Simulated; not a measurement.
## TaRu: one change and its effect

System: TaRu (P4/mmm, 2 atoms in the cell).
Method of run A: Kohn-Sham DFT of a periodic cell, PBE, all-electron LAPW, scalar-relativistic, no spin polarisation.

The structure derives from an entry of the Crystallography Open Database. Text and figures count atoms from 1; the logs count them from 0 in places.

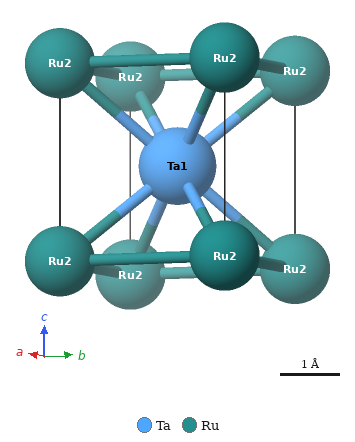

Figure 1. The structure as given in the input (ball-and-stick view of the cell of the calculation, seen at an oblique angle; atoms are numbered from 1 in the order of the input). Near neighbours in the crystal (not all of them lie inside the picture): Ta has 8 Ru at 2.74 Å and 4 Ta at 3.05 Å; Ru has 4 Ru at 3.05 Å and 8 Ta at 2.74 Å.

Input, run A:
```yaml
crystal:
  lattice:
    - [3.053, 0.0, 0.0]
    - [0.0, 3.053, 0.0]
    - [0.0, 0.0, 3.389]
  atoms:
    - { symbol: Ta, position: [0.5, 0.5, 0.5] }
    - { symbol: Ru, position: [0.0, 0.0, 0.0] }
kpoints:
  mp_grid: { grid: [9, 9, 8] }
scf:
  occupations: { method: fermi_dirac, width: 0.05 }
hamiltonian:
  xc: pbe
  pseudopotentials: { kind: all_electron, lapw: { basis_error: 0.001 } }
output:
  forces: true
  stress: true
relax:
  f_tol: 0.005
  max_steps: 60
  cell: {}
```

Launched with:
```bash
dft run input.yaml --threads 1 --pin off --max-ram 3072MiB --backend cpu --events-out ev --progress --plain --runs-dir out
```

Hardware: 1 thread of Arm Neoverse V2, 24 GiB of memory available, shared host.

Output, shortened to warnings, some set-up lines, iterations and results (run A):
```
Basis set: ecut = 295.12844910763124 eV, 381 PW (Γ), exchange–correlation at level 2
Symmetry: 16 space group operations
k-points: 75 of 648
Initial density: superposition of atomic densities (chi_scale 0.1, normalization cell, long waves kept (reshape's long-wave potential 0.00 eV rms))
[...]
SCF iter   1: F=—  HF=-547865.831446 eV  |F-HF|=—  |Δ(HF+E_count)|=         —  Δρ=6.12e-2  dr2=1.22e0  ethr=1.62e-3  ⟨swp⟩=2.0  Hψ=20131  notcnv=0
SCF iter   2: F=—  HF=-547865.949025 eV  |F-HF|=—  |Δ(HF+E_count)|=   1.18e-1  Δρ=7.33e-2  dr2=3.32e0  ethr=1.62e-3  ⟨swp⟩=2.4  Hψ=10081  notcnv=0
SCF iter   3: F=—  HF=-547864.962309 eV  |F-HF|=—  |Δ(HF+E_count)|=   9.87e-1  Δρ=2.31e-2  dr2=2.03e-1  ethr=1.62e-3  ⟨swp⟩=2.0  Hψ=9300  notcnv=0
SCF iter   4: F=—  HF=-547864.907754 eV  |F-HF|=—  |Δ(HF+E_count)|=         —  Δρ=8.97e-3  dr2=3.42e-2  ethr=2.71e-4  ⟨swp⟩=2.0  Hψ=10289  notcnv=0
SCF iter   5: F=—  HF=-547864.899837 eV  |F-HF|=—  |Δ(HF+E_count)|=   7.92e-3  Δρ=5.99e-3  dr2=1.13e-2  ethr=4.55e-5  ⟨swp⟩=2.0  Hψ=9982  notcnv=0
[... 41 lines ...]
relax step   5: F+E_penalty+E_count = -547864.90555638 eV  Δ(F+E_penalty+E_count) = -6.963e-6 eV  max|allowed force component| = 3.550e-30 eV/Å  Δτ_max = 0.0000 Å  P = -0.001 …
SCF iter   1: F=—  HF=-547864.905556 eV  |F-HF|=—  |Δ(HF+E_count)|=         —  Δρ=1.82e-5  dr2=7.10e-8  ethr=9.98e-11  ⟨swp⟩=6.3  Hψ=22069  notcnv=0  reapply=2
SCF iter   2: F=-547864.905556 eV  HF=-547864.905556 eV  |F-HF|=3.11e-8  |Δ(HF+E_count)|=   1.28e-7  Δρ=1.33e-5  dr2=5.12e-8  ethr=9.46e-11  ⟨swp⟩=2.0  Hψ=9982  notcnv=0
SCF 6 converged in 2 iterations: F = -547864.905556 eV  dr2 = 5.12e-8
relax step   6: F+E_penalty+E_count = -547864.90555612 eV  Δ(F+E_penalty+E_count) = +2.593e-7 eV  max|allowed force component| = 2.367e-30 eV/Å  Δτ_max = 0.0000 Å  P = -0.000 …
basis re-selected at this cell: Δ(F+E_penalty+E_count) = +2.593e-7 eV, ΔP = +0.001 GPa vs the last step (what re-selecting the basis moved, after the strain that the cell walked since its last selection, with what the two solves' SCF thresholds leave and, on support functions, any second-order …
SCF converged after 2 iterations
Free energy (F): -547864.905556 eV
Harris-Foulkes:  -547864.905556 eV  (|F-HF|=3.11e-8)
Internal energy: -547864.884551 eV  (E = F + TS)
E sigma→0 (E₀):  -547864.895054 eV
Entropy (-TS):   -0.021005 eV (-10.503 meV/atom)
Fermi energy:    25.562555 eV
--- Per-component energies (eV) ---
  E_band       = -9067.326757
  E_kinetic    = 602147.660976
  E_xc         = -12264.944330
  E_electrostatic = -1137747.601198  (all electrons and nuclei)
  E_smearing   = -0.021005  (= −TS)
  E_closure    = 0.000000  (closes the sum)
  E_atoms      = -547845.313447  (free atoms, spherical and without spin; not in F)
  Σ components = -547864.905556   (vs F -547864.905556, Δ=0.00e0)
  Basis errors (estimates in eV, not in F): energy 2.7e-4 per atom: plane waves 2.3e-4 (1.2e-4 summed), levels above the bands 8.2e-81, relativity 6.7e-8, radial functions 4.3e-5, core shells 8.5e-8; eigenvalues (radial functions only) 2.5e-6; not estimated: angular momenta, meshes, grids; target …
--- Forces (eV/Å), atoms counted from 1 ---
  atom   1  Ta    -0.00000000    -0.00000000    -0.00000000
  atom   2  Ru    -0.00000000     0.00000000     0.00000000
  max |Σ_I F_I| component: 3.55e-30 eV/Å
--- Stress (GPa, compression-positive) ---
       -0.001352      -0.000000       0.000000
       -0.000000      -0.001352      -0.000000
        0.000000      -0.000000       0.002128
  P = ⅓ Tr σ = -0.0002 GPa (-0.002 kbar)
--- Relaxed structure (5 steps of the walk, 4 accepted, 1 SCFs on fresh bases) ---
  F+E_penalty+E_count = -547864.90555612 eV   max|allowed force component| = 2.367e-30 eV/Å   (the final SCF, on the basis selected at the relaxed cell)
  cell:  # Å, volume = 32.0035 Å³
    - [3.0604846695474475, 9.300270247057406e-35, 0.0]
    - [9.300270247057406e-35, 3.0604846695474475, 0.0]
    - [0.0, 0.0, 3.4167804174300365]
  atoms:
    - { symbol: Ta, position: [0.49999999999999994, 0.49999999999999994, 0.5] }
    - { symbol: Ru, position: [3.9426996896233945e-36, 3.080234132518277e-38, 0.0] }
```

Run B used a changed input.

The two runs side by side:

| quantity | run A | run B |
| --- | --- | --- |
| outcome | converged | converged |
| free energy per atom (eV) | −273932.4528 | −273933.0919 |
| energy per atom, smearing taken to zero (eV) | −273932.4475 | −273933.0867 |
| pressure (GPa) | 0.00 | 0.01 |
| volume per atom (Å³) | 16.00 | 15.59 |
| largest force (eV/Å) | 0.000 | 0.000 |
| SCF iterations | 39 | 37 |
| irreducible k-points | 75 | 75 |
| wall time (shared host) | 2.1 min | 1.9 min |

What was changed in the input?

The change (lines with − go, lines with + come):
```diff
+  dispersion: d3bj
```

The total energies belong to different models, so their difference says nothing on which is more stable or more accurate. The volume per atom goes from 16.00 to 15.59 Å³. The SCF takes 37 iterations over all geometry steps against 39.

Output, shortened to warnings, some set-up lines, iterations and results (run B):
```
Basis set: ecut = 295.12844910763124 eV, 381 PW (Γ), exchange–correlation at level 2
Symmetry: 16 space group operations
k-points: 75 of 648
Initial density: superposition of atomic densities (chi_scale 0.1, normalization cell, long waves kept (reshape's long-wave potential 0.00 eV rms))
[...]
SCF iter   1: F=—  HF=-547867.109573 eV  |F-HF|=—  |Δ(HF+E_count)|=         —  Δρ=6.12e-2  dr2=1.22e0  ethr=1.62e-3  ⟨swp⟩=2.0  Hψ=20131  notcnv=0
SCF iter   2: F=—  HF=-547867.227152 eV  |F-HF|=—  |Δ(HF+E_count)|=   1.18e-1  Δρ=7.33e-2  dr2=3.32e0  ethr=1.62e-3  ⟨swp⟩=2.4  Hψ=10081  notcnv=0
SCF iter   3: F=—  HF=-547866.240436 eV  |F-HF|=—  |Δ(HF+E_count)|=   9.87e-1  Δρ=2.31e-2  dr2=2.03e-1  ethr=1.62e-3  ⟨swp⟩=2.0  Hψ=9300  notcnv=0
SCF iter   4: F=—  HF=-547866.185881 eV  |F-HF|=—  |Δ(HF+E_count)|=         —  Δρ=8.97e-3  dr2=3.42e-2  ethr=2.71e-4  ⟨swp⟩=2.0  Hψ=10289  notcnv=0
SCF iter   5: F=—  HF=-547866.177964 eV  |F-HF|=—  |Δ(HF+E_count)|=   7.92e-3  Δρ=5.99e-3  dr2=1.13e-2  ethr=4.55e-5  ⟨swp⟩=2.0  Hψ=9982  notcnv=0
[... 37 lines ...]
relax step   4: F+E_penalty+E_count = -547866.18374715 eV  Δ(F+E_penalty+E_count) = -3.481e-5 eV  max|allowed force component| = 1.331e-29 eV/Å  Δτ_max = 0.0000 Å  P = +0.010 …
SCF iter   1: F=—  HF=-547866.183747 eV  |F-HF|=—  |Δ(HF+E_count)|=         —  Δρ=9.29e-6  dr2=3.60e-8  ethr=5.69e-11  ⟨swp⟩=6.4  Hψ=22817  notcnv=0  reapply=10
SCF iter   2: F=-547866.183747 eV  HF=-547866.183747 eV  |F-HF|=2.15e-8  |Δ(HF+E_count)|=   1.26e-7  Δρ=7.19e-6  dr2=2.57e-8  ethr=4.80e-11  ⟨swp⟩=2.4  Hψ=10014  notcnv=0
SCF 5 converged in 2 iterations: F = -547866.183747 eV  dr2 = 2.57e-8
relax step   5: F+E_penalty+E_count = -547866.18374678 eV  Δ(F+E_penalty+E_count) = +3.672e-7 eV  max|allowed force component| = 1.814e-29 eV/Å  Δτ_max = 0.0000 Å  P = +0.011 …
basis re-selected at this cell: Δ(F+E_penalty+E_count) = +3.672e-7 eV, ΔP = +0.001 GPa vs the last step (what re-selecting the basis moved, after the strain that the cell walked since its last selection, with what the two solves' SCF thresholds leave and, on support functions, any second-order …
SCF converged after 2 iterations
Free energy (F): -547866.183747 eV
Harris-Foulkes:  -547866.183747 eV  (|F-HF|=2.15e-8)
Internal energy: -547866.162966 eV  (E = F + TS)
E sigma→0 (E₀):  -547866.173356 eV
Entropy (-TS):   -0.020781 eV (-10.390 meV/atom)
Fermi energy:    26.334684 eV
--- Per-component energies (eV) ---
  E_band       = -9008.993603
  E_kinetic    = 602151.754018
  E_xc         = -12265.838717
  E_electrostatic = -1137750.782570  (all electrons and nuclei)
  E_disp       = -1.295697  (pairwise vdW)
  E_smearing   = -0.020781  (= −TS)
  E_closure    = 0.000000  (closes the sum)
  E_atoms      = -547845.313447  (free atoms, spherical and without spin; not in F)
  Σ components = -547866.183747   (vs F -547866.183747, Δ=0.00e0)
  Basis errors (estimates in eV, not in F): energy 2.8e-4 per atom: plane waves 2.4e-4 (1.3e-4 summed), levels above the bands 2.7e-83, relativity 6.7e-8, radial functions 4.2e-5, core shells 1.1e-7; eigenvalues (radial functions only) 2.5e-6; not estimated: angular momenta, meshes, grids; target …
--- Forces (eV/Å), atoms counted from 1 ---
  atom   1  Ta    -0.00000000     0.00000000     0.00000000
  atom   2  Ru     0.00000000     0.00000000     0.00000000
  max |Σ_I F_I| component: 1.10e-29 eV/Å
--- Stress (GPa, compression-positive) ---
        0.025141      -0.000000       0.000000
       -0.000000       0.025141      -0.000000
        0.000000      -0.000000      -0.018010
  P = ⅓ Tr σ = 0.0108 GPa (0.108 kbar)
--- Relaxed structure (4 steps of the walk, 3 accepted, 1 SCFs on fresh bases) ---
  F+E_penalty+E_count = -547866.18374678 eV   max|allowed force component| = 1.814e-29 eV/Å   (the final SCF, on the basis selected at the relaxed cell)
  cell:  # Å, volume = 31.1783 Å³
    - [3.0342695489248173, 0.0, 0.0]
    - [0.0, 3.0342695489248173, 0.0]
    - [0.0, 0.0, 3.386449666519397]
  atoms:
    - { symbol: Ta, position: [0.5, 0.5, 0.5000000000000001] }
    - { symbol: Ru, position: [1.1704889703569453e-36, 6.160468265036555e-38, 0.0] }
```

For both runs: Spin–orbit coupling is left out, which matters for Ta.
